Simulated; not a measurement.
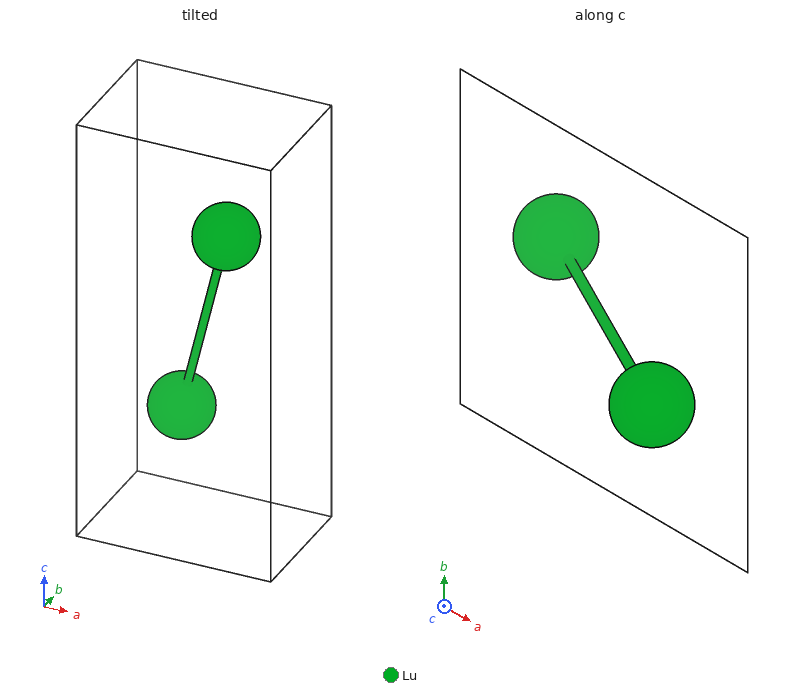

Ball-and-stick drawing of the structure, looking slightly off an axis and along the c axis. The wireframe shows the unit cell.

Size of the cell: a = 3.510 Å, b = 3.525 Å, c = 5.567 Å, α = 90.00°, β = 90.00°, γ = 120.43°.

### What is the cell content?

2 (lutetium), counting shared atoms by their share.

### How do the bonded atoms link up through the crystal?

The bonds build a three-dimensional framework.

### What pseudo-symmetry does the cell have?

Strictly the space group is P2_1/m (No. 11, within 0.01 Å). It is a distorted form of a primitive hexagonal structure, space group P6_3/mmc (No. 194) within 0.25 Å: hexagonal close-packed (Mg type).

The structure comes from a structure as deposited in the Crystallography Open Database. The cell was then strained or its atoms displaced on purpose. It went into a calculation with the program.

Cost: the run behind this (2 atoms in its input) took 3 min (wall time) on one thread (processor not recorded). The program was a development build.
